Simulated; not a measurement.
Run report: VO2, geometry relaxation (part 1 of 2)

- system: VO2 (P4₂/mnm, 6 atoms in the cell)
- method: DFT PBE+U, scalar-relativistic, plane waves, PAW, Ueff = 3.25 eV on V d, spin-polarised

The structure derives from an entry of the Crystallography Open Database. Figures and captions count atoms from 1; the log counts them from 0 in places.

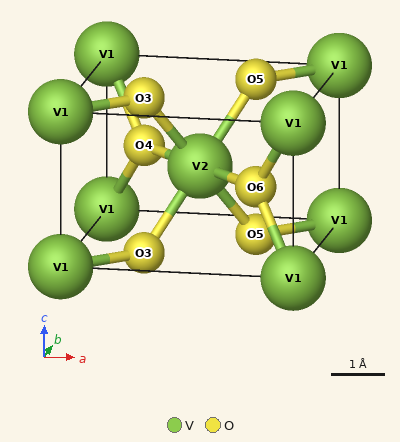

Figure 1. The input geometry (ball-and-stick view of the cell of the calculation, seen slightly off an axis; atoms are numbered from 1 in the order of the input). Near neighbours in the crystal (not all of them lie inside the picture): V has 6 O at 1.90 to 1.98 Å; O has 3 V at 1.90 to 1.98 Å.

### Summary

- outcome: converged
- space group (tolerance 0.01 Å): P4₂/mnm (136)
- electrons treated: 50
- free energy: −8093.0070 eV
- Fermi energy: 10.028 eV
- gap on the k-point mesh: 0.88 eV
- net moment of the cell: 2.00 μB
- integrated absolute moment: 2.52 μB
- pressure: 0.01 GPa
- final volume: 60.78 Å³
- largest force (length of the vector) at the end: 0.004 eV/Å
- final cell: a = 4.482 Å, b = 4.482 Å, c = 3.025 Å, α = 90.00°, β = 90.00°, γ = 90.00°
- hardware: 2 threads of Intel Xeon @ 2.50GHz (Skylake/Cascade Lake), 189 GiB of memory available, shared host
- wall time: 2.5 min (CPU time 3.2 min)
- peak memory: 0.62 GiB

### Notes

The electronic state found may not be the lowest one.

### Input file
```yaml
crystal:
  lattice:
    - [4.4824335387, 0.0, 0.0]
    - [0.0, 4.4824335387, 0.0]
    - [0.0, 0.0, 3.0246924008]
  atoms:
    - { symbol: V, position: [0.0, 0.0, 0.0], spin: 0.95 }
    - { symbol: V, position: [0.5, 0.5, 0.5], spin: 0.95 }
    - { symbol: O, position: [0.2989706755, 0.2989706755, 0.0] }
    - { symbol: O, position: [0.2010293245, 0.7989706755, 0.5] }
    - { symbol: O, position: [0.7010293245, 0.7010293245, 0.0] }
    - { symbol: O, position: [0.7989706755, 0.2010293245, 0.5] }
basis:
  ecutwfc: 420
kpoints:
  mp_grid: { grid: [6, 6, 10] }
hamiltonian:
  xc: pbe
  hubbard: { sites: [{ species: V, l: d, u_eff: 3.25 }] }
scf:
  occupations: { method: gaussian, width: 0.02 }
output:
  forces: true
  stress: true
  eigenvalues: true
  populations: true
magnetization:
  spin_polarized: true
relax:
  adjacent_minimum: "off"
  f_tol: 0.005
  max_steps: 80
  cell: { stress_tol: 0.05 }
```

Run as:
```bash
dft run input.yaml --threads 2 --pin off --max-ram 5120MiB --backend cpu --events-out ev --progress --plain --runs-dir out
```

### Log
```
V: projections on atomic orbitals take those of the free atom [Ne] 3s2 3p6 3d3 4s2, of charge +0.00 (hamiltonian.pseudopotentials.projection_atoms); the dataset's partial waves leave at most 5.8e-7 of an orbital's norm unspanned inside its sphere
O: projections on atomic orbitals take those of the free atom [He] 2s2 2p4, of charge +0.00 (hamiltonian.pseudopotentials.projection_atoms); the dataset's partial waves leave at most 1.9e-8 of an orbital's norm unspanned inside its sphere
Engine: dft, x86_64-unknown-linux-gnu
Pseudopotentials: kind: paw
Pseudopotential: V, paw, valence charge 13, recommended cutoff 420 eV (normal), V.paw
Pseudopotential: O, paw, valence charge 6, recommended cutoff 420 eV (normal), O.paw
Functional definition: PBE
  parameter kappa = 0.804
  parameter beta = 0.06672455060314922
  exchange = pbe_x(kappa = kappa, mu = beta*pi^2/3)
  correlation = pbe_c(beta = beta)
Crystal: 6 atoms, lattice volume = 60.773 Å³
Basis set: ecut = 420 eV, 1195 PW (Γ), exchange–correlation on 60×60×48 points (8 copies of the dense FFT grid, shifted against one another)
Bands: 32, of which v1, the nominal top of the filled ones, is band 25 counted from 1 (24 counted from 0)
Symmetry: 16 space group operations
Space group: P42/mnm (ITA 136), of the structure as read, at distance tolerance 3.9e-5 Å
Magnetic group: BNS 136.495 (UNI 1155), of the structure as read, at distance tolerance 3.9e-5 Å
k-points: 60 of 360
Non-local potential: V, projectors of the file, l = 0: 3, l = 1: 2, l = 2: 3, l = 3: 1
Non-local potential: O, projectors of the file, l = 0: 2, l = 1: 2, l = 2: 1
PAW form: soft (Blöchl's): semilocal exchange-correlation on the pseudo side does not see the compensation charge
PAW one-centre angular grid: V, 590 points (default); XC on 64 Gauss nodes
PAW one-centre angular grid: O, 110 points (default); XC on 64 Gauss nodes
Initial density: superposition of atomic densities (chi_scale 0.1, normalization cell, long waves kept (reshape's long-wave potential 0.00 eV rms))
Starting moments: Σ|m| = 1.9 μB on 2 of 6 sites
Initial wavefunctions: pseudopotential atomic-orbital guess
Functional: x = pbe(κ = 0.804, μ = 0.2195149727645171), c = pbe(β = 0.06672455060314922)
iter 1 solved again at ethr=2.74e-3 eV; its pass at ethr=3.10e-3 eV (dr2=1.37e0 eV) is discarded
SCF iter   1: F=—  HF=-8091.712276 eV  |F-HF|=—  |Δ(HF+E_count)|=         —  Δρ=3.67e-2 (↑3.06e-2 ↓3.67e-2)  dr2=1.37e0  dr2_m=2.85e-1  M=2.000 μB ∫|m|=2.689 μB  β_m=1.00  ethr=2.74e-3  ⟨swp⟩=1.0  Hψ=17777  notcnv=0
preconditioner: auto → Kerker (q_TF=auto, 2.641 Å⁻¹)  [metal: Δε(μ)=0.002 eV  Ē_g=9.148 eV  σ=0.020 eV  W_gap=0.07  n_scr=18 (ndim 8)  ℏωp=27.8 eV  f_vac=0.000  D(μ)=6.64/eV (n_scr^D=88)]
spin=Collinear: Kerker preconditioning applied to the charge; magnetization (m = ρ↑ − ρ↓) channel mixes plain (no charge-response kernel on spin).
SCF iter   2: F=—  HF=-8091.879790 eV  |F-HF|=—  |Δ(HF+E_count)|=   1.68e-1  Δρ=2.08e-2 (↑2.08e-2 ↓1.91e-2)  dr2=7.55e-1  dr2_m=2.57e-2  M=2.000 μB ∫|m|=3.015 μB  β_m=1.00  ethr=2.74e-3  ⟨swp⟩=2.1  Hψ=4875  notcnv=0
SCF iter   3: F=—  HF=-8091.972430 eV  |F-HF|=—  |Δ(HF+E_count)|=   9.26e-2  Δρ=1.14e-2 (↑1.11e-2 ↓1.14e-2)  dr2=2.72e-1  dr2_m=2.86e-3  M=2.000 μB ∫|m|=3.122 μB  β_m=1.00  ethr=1.51e-3  ⟨swp⟩=2.0  Hψ=5277  notcnv=0  defer=60
SCF iter   4: F=—  HF=-8092.050557 eV  |F-HF|=—  |Δ(HF+E_count)|=   7.81e-2  Δρ=6.04e-3 (↑6.04e-3 ↓5.14e-3)  dr2=4.23e-2  dr2_m=1.07e-3  M=2.000 μB ∫|m|=3.173 μB  β_m=1.00  ethr=5.44e-4  ⟨swp⟩=2.0  Hψ=6612  notcnv=0  defer=67
SCF iter   5: F=—  HF=-8092.116010 eV  |F-HF|=—  |Δ(HF+E_count)|=   6.55e-2  Δρ=3.55e-3 (↑3.55e-3 ↓1.85e-3)  dr2=1.05e-2  dr2_m=1.95e-3  M=2.000 μB ∫|m|=3.248 μB  β_m=1.00  ethr=8.46e-5  ⟨swp⟩=2.1  Hψ=7510  notcnv=0  defer=139
SCF iter   6: F=—  HF=-8092.151583 eV  |F-HF|=—  |Δ(HF+E_count)|=   3.56e-2  Δρ=4.21e-3 (↑4.21e-3 ↓1.62e-3)  dr2=8.99e-3  dr2_m=2.00e-3  M=2.000 μB ∫|m|=3.293 μB  β_m=1.00  ethr=2.11e-5  ⟨swp⟩=2.1  Hψ=5534  notcnv=0  defer=172
SCF iter   7: F=—  HF=-8092.189034 eV  |F-HF|=—  |Δ(HF+E_count)|=   3.75e-2  Δρ=9.63e-3 (↑9.63e-3 ↓1.62e-3)  dr2=2.53e-2  dr2_m=1.04e-2  M=2.000 μB ∫|m|=3.338 μB  β_m=1.00  ethr=1.80e-5  ⟨swp⟩=2.3  Hψ=5860  notcnv=0  defer=184
SCF iter   8: F=—  HF=-8092.300443 eV  |F-HF|=—  |Δ(HF+E_count)|=   1.11e-1  Δρ=2.18e-2 (↑2.18e-2 ↓5.34e-3)  dr2=1.29e-1  dr2_m=3.83e-2  M=2.000 μB ∫|m|=3.296 μB  β_m=1.00  ethr=1.80e-5  ⟨swp⟩=2.0  Hψ=7315  notcnv=0  defer=185
SCF iter   9: F=—  HF=-8092.553260 eV  |F-HF|=—  |Δ(HF+E_count)|=   2.53e-1  Δρ=2.57e-2 (↑2.57e-2 ↓1.09e-2)  dr2=2.46e-1  dr2_m=3.16e-2  M=2.000 μB ∫|m|=3.148 μB  β_m=0.30  ethr=1.80e-5  ⟨swp⟩=2.3  Hψ=7823  notcnv=0  defer=208
SCF iter  10: F=—  HF=-8092.860844 eV  |F-HF|=—  |Δ(HF+E_count)|=   3.08e-1  Δρ=3.11e-2 (↑3.11e-2 ↓1.49e-2)  dr2=4.43e-1  dr2_m=3.95e-2  M=2.000 μB ∫|m|=3.004 μB  β_m=0.30  ethr=1.80e-5  ⟨swp⟩=2.0  Hψ=7260  notcnv=0  defer=212
SCF iter  11: F=—  HF=-8093.028898 eV  |F-HF|=—  |Δ(HF+E_count)|=   1.68e-1  Δρ=3.17e-2 (↑3.17e-2 ↓1.67e-2)  dr2=4.95e-1  dr2_m=3.57e-2  M=2.000 μB ∫|m|=2.907 μB  β_m=0.30  ethr=1.80e-5  ⟨swp⟩=2.1  Hψ=5812  notcnv=0  defer=228
SCF iter  12: F=—  HF=-8093.120485 eV  |F-HF|=—  |Δ(HF+E_count)|=   9.16e-2  Δρ=3.17e-2 (↑3.17e-2 ↓1.79e-2)  dr2=5.40e-1  dr2_m=3.12e-2  M=2.000 μB ∫|m|=2.823 μB  β_m=0.30  ethr=1.80e-5  ⟨swp⟩=2.0  Hψ=5437  notcnv=0  defer=228
SCF iter  13: F=—  HF=-8093.152497 eV  |F-HF|=—  |Δ(HF+E_count)|=   3.20e-2  Δρ=3.00e-2 (↑3.00e-2 ↓1.83e-2)  dr2=4.59e-1  dr2_m=2.42e-2  M=2.000 μB ∫|m|=2.773 μB  β_m=0.30  ethr=1.80e-5  ⟨swp⟩=2.2  Hψ=7118  notcnv=0  defer=226
SCF iter  14: F=—  HF=-8093.197391 eV  |F-HF|=—  |Δ(HF+E_count)|=   4.49e-2  Δρ=3.10e-2 (↑3.10e-2 ↓1.97e-2)  dr2=5.74e-1  dr2_m=2.25e-2  M=2.000 μB ∫|m|=2.699 μB  β_m=0.30  ethr=1.80e-5  ⟨swp⟩=2.3  Hψ=6338  notcnv=0  defer=225
SCF iter  15: F=—  HF=-8093.165834 eV  |F-HF|=—  |Δ(HF+E_count)|=   3.16e-2  Δρ=2.76e-2 (↑2.76e-2 ↓1.81e-2)  dr2=4.41e-1  dr2_m=1.65e-2  M=2.000 μB ∫|m|=2.664 μB  β_m=0.30  ethr=1.80e-5  ⟨swp⟩=2.0  Hψ=7158  notcnv=0  defer=225
Mixer restart at iter 15: flushing history
spin-set hold released at iteration 15 (site moments' squared step at or under half its running peak, from the soft ceiling on): the magnetisation degrees of freedom join the quasi-Newton model from the next iteration; the mixer history was flushed
SCF iter  16: F=—  HF=-8093.066048 eV  |F-HF|=—  |Δ(HF+E_count)|=   9.98e-2  Δρ=1.82e-2 (↑1.82e-2 ↓1.26e-2)  dr2=1.64e-1  dr2_m=7.73e-3  M=2.000 μB ∫|m|=2.669 μB  β_m=0.53  ethr=1.80e-5  ⟨swp⟩=2.9  Hψ=7936  notcnv=0  defer=219
SCF iter  17: F=—  HF=-8093.010184 eV  |F-HF|=—  |Δ(HF+E_count)|=   5.59e-2  Δρ=8.12e-3 (↑8.12e-3 ↓4.13e-3)  dr2=5.08e-2  dr2_m=3.01e-3  M=2.000 μB ∫|m|=2.598 μB  β_m=0.51  ethr=1.80e-5  ⟨swp⟩=3.1  Hψ=8214  notcnv=0  defer=211
SCF iter  18: F=—  HF=-8093.005102 eV  |F-HF|=—  |Δ(HF+E_count)|=   5.08e-3  Δρ=1.83e-3 (↑1.83e-3 ↓1.62e-3)  dr2=1.48e-3  dr2_m=7.19e-4  M=2.000 μB ∫|m|=2.581 μB  β_m=0.76  ethr=1.80e-5  ⟨swp⟩=2.3  Hψ=7608  notcnv=0  defer=217
Mixer restart at iter 18: flushing history
SCF iter  19: F=—  HF=-8091.649995 eV  |F-HF|=—  |Δ(HF+E_count)|=         —  Δρ=2.23e-3 (↑2.23e-3 ↓4.66e-4)  dr2=6.18e-4  dr2_m=8.33e-4  M=2.000 μB ∫|m|=2.535 μB  β_m=1.00  ethr=2.96e-6  ⟨swp⟩=2.8  Hψ=8114  notcnv=0  defer=223
Mixer restart at iter 19: flushing history
SCF iter  20: F=—  HF=-8093.005257 eV  |F-HF|=—  |Δ(HF+E_count)|=    1.36e0  Δρ=1.89e-3 (↑1.89e-3 ↓5.73e-4)  dr2=2.38e-3  dr2_m=3.00e-4  M=2.000 μB ∫|m|=2.520 μB  β_m=0.76  ethr=1.00e-4  ⟨swp⟩=1.7  Hψ=4920  notcnv=0  defer=222
SCF iter  21: F=—  HF=-8093.007147 eV  |F-HF|=—  |Δ(HF+E_count)|=   1.89e-3  Δρ=1.45e-3 (↑1.45e-3 ↓1.35e-3)  dr2=3.88e-3  dr2_m=9.16e-5  M=2.000 μB ∫|m|=2.523 μB  β_m=0.76  ethr=4.76e-6  ⟨swp⟩=2.3  Hψ=7565  notcnv=0  defer=222
SCF iter  22: F=—  HF=-8093.006897 eV  |F-HF|=—  |Δ(HF+E_count)|=   2.50e-4  Δρ=8.74e-4 (↑8.74e-4 ↓3.15e-4)  dr2=6.13e-4  dr2_m=6.39e-5  M=2.000 μB ∫|m|=2.516 μB  β_m=0.77  ethr=4.76e-6  ⟨swp⟩=2.0  Hψ=6305  notcnv=0  defer=224
SCF iter  23: F=—  HF=-8093.006982 eV  |F-HF|=—  |Δ(HF+E_count)|=   8.47e-5  Δρ=2.84e-4 (↑2.84e-4 ↓1.01e-4)  dr2=5.72e-5  dr2_m=8.23e-6  M=2.000 μB ∫|m|=2.515 μB  β_m=0.88  ethr=1.23e-6  ⟨swp⟩=1.9  Hψ=4319  notcnv=0  defer=224
SCF iter  24: F=—  HF=-8093.006999 eV  |F-HF|=—  |Δ(HF+E_count)|=   1.70e-5  Δρ=4.02e-5 (↑4.02e-5 ↓2.42e-5)  dr2=1.49e-6  dr2_m=1.94e-7  M=2.000 μB ∫|m|=2.515 μB  β_m=0.94  ethr=1.14e-7  ⟨swp⟩=2.5  Hψ=6079  notcnv=0  defer=224
SCF iter  25: F=—  HF=-8093.007000 eV  |F-HF|=—  |Δ(HF+E_count)|=         —  Δρ=6.86e-6 (↑6.86e-6 ↓5.22e-6)  dr2=4.32e-8  dr2_m=1.34e-8  M=2.000 μB ∫|m|=2.515 μB  β_m=1.00  ethr=2.97e-9  ⟨swp⟩=2.5  Hψ=6557  notcnv=0  defer=224
Mixer restart at iter 25: flushing history
SCF iter  26: F=—  HF=-8091.931988 eV  |F-HF|=—  |Δ(HF+E_count)|=         —  Δρ=3.19e-2 (↑3.19e-2 ↓2.61e-6)  dr2=3.27e-1  dr2_m=1.42e-1  M=2.000 μB ∫|m|=2.989 μB  ethr=1.00e-4  ⟨swp⟩=1.6  Hψ=5014  notcnv=0  defer=224
Mixer restart at iter 26: flushing history
SCF iter  27: F=—  HF=-8093.007000 eV  |F-HF|=—  |Δ(HF+E_count)|=         —  Δρ=5.59e-6 (↑5.59e-6 ↓5.12e-6)  dr2=4.09e-8  dr2_m=8.74e-9  M=2.000 μB ∫|m|=2.515 μB  β_m=0.94  ethr=8.64e-11  ⟨swp⟩=6.0  Hψ=13404  notcnv=0  defer=194
SCF iter  28: F=—  HF=-8093.007000 eV  |F-HF|=—  |Δ(HF+E_count)|=   2.91e-8  Δρ=4.30e-6 (↑4.30e-6 ↓1.99e-6)  dr2=2.11e-8  dr2_m=2.85e-9  M=2.000 μB ∫|m|=2.515 μB  β_m=0.97  ethr=8.19e-11  ⟨swp⟩=2.2  Hψ=6497  notcnv=0  defer=194
SCF iter  29: F=-8093.007000 eV  HF=-8093.007000 eV  |F-HF|=2.50e-8  |Δ(HF+E_count)|=   1.28e-8  Δρ=4.39e-6 (↑3.58e-6 ↓4.39e-6)  dr2=3.32e-8  dr2_m=2.38e-10  M=2.000 μB ∫|m|=2.515 μB  ethr=4.21e-11  ⟨swp⟩=5.0  Hψ=13527  notcnv=0
SCF 1 converged in 29 iterations: F = -8093.007000 eV  dr2 = 3.32e-8
  greatest PAW one-centre occupation: 1.000 electrons in one spin orbital (limit 2), on the V atom at site 1 (counted from 0), in its partial waves of l = 0
relax step   1: F+E_penalty+E_count = -8093.00699974 eV  Δ(F+E_penalty+E_count) = +0.000e0 eV  max|allowed force component| = 1.268e-3 eV/Å  Δτ_max = 0.0000 Å  P = +0.035 GPa  Ω = 60.773 Å³  (29 SCF iters, dr2 threshold 1.00e-7 eV, accepted)
Crystal: 6 atoms, lattice volume = 60.777 Å³
Initial density: handed on by an earlier stage of this run
Starting moments: Σ|m| = 1.9 μB on 2 of 6 sites; this step starts from the density that it was given
Initial wavefunctions: those handed on with the density
iter 1 solved again at ethr=3.95e-10 eV; its pass at ethr=3.10e-3 eV (dr2=1.98e-7 eV) is discarded
```
